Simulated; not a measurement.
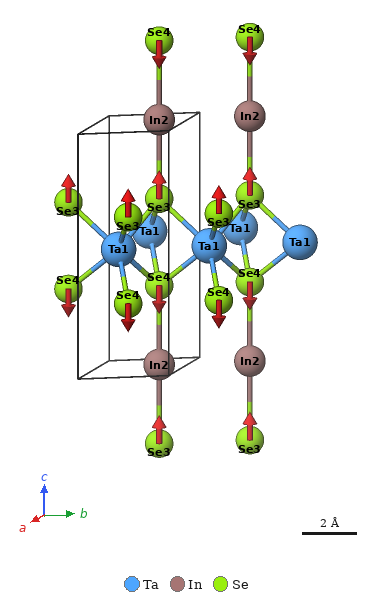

A relaxation of crystalline TaInSe2 (set up in P-6m2). The starting structure is drawn; red arrows show the displacements (the part carried along by the change of the cell is left out), 30 times their true length.

The picture is a ball-and-stick view of the cell of the calculation, repeated 1 × 2 × 1 with one cell outlined, seen slightly off an axis.

Level of theory: DFT PBE+D3(BJ), scalar-relativistic, plane waves, PAW. Settings: plane-wave cutoff 420 eV; k-point mesh 15 × 15 × 6; occupations gaussian; smearing width 0.1 eV; no spin polarisation; cell and atoms relaxed; force threshold 0.01 eV/Å; at most 80 steps.

Question: Which element moves most?

Answer: Selenium: up to 0.036 Å, against 0.000 Å for tantalum.

Question: What happened in the run?

Answer: The largest moves relative to the cell, 0.036 Å, are those of Se3 and Se4. Se3 goes along +c. Ta and In stay in place. The volume changes by −3.4 %, with a = b 3.441 → 3.391 Å (−1.5 %), c 9.348 → 9.301 Å (−0.5 %). Near-neighbour distances that change, for instance: In2–Se3 3.019 → 2.967 Å, Ta1–Ta1 3.441 → 3.391 Å. The space group stays P-6m2 (No. 187). After 3 accepted moves (5 points after the start) the energy has fallen by 5.8 meV per atom. Largest force component: 0.19 eV/Å at the start, 0.00097 eV/Å at the end. Pressure: −1.20 GPa at the start and −0.01 GPa at the end. The line search rejected the trial step at point 1 of the run. The SCF was repeated once at an unchanged geometry on a basis and grid sized afresh for the cell, which shifted the energy by 0.1 meV per atom at most.

Timing: the PBE+D3(BJ) cell relaxation behind this (4 atoms in its input) took 2.8 min of wall time on one thread of Intel Xeon Platinum 8259CL (Skylake/Cascade Lake), with a peak memory of 0.66 GiB. Launch command: `dft run input.yaml --threads 1 --pin off --max-ram 2048MiB --backend cpu --events-out ev --progress --plain --runs-dir out`. The host was shared with other jobs. The program was a development build.
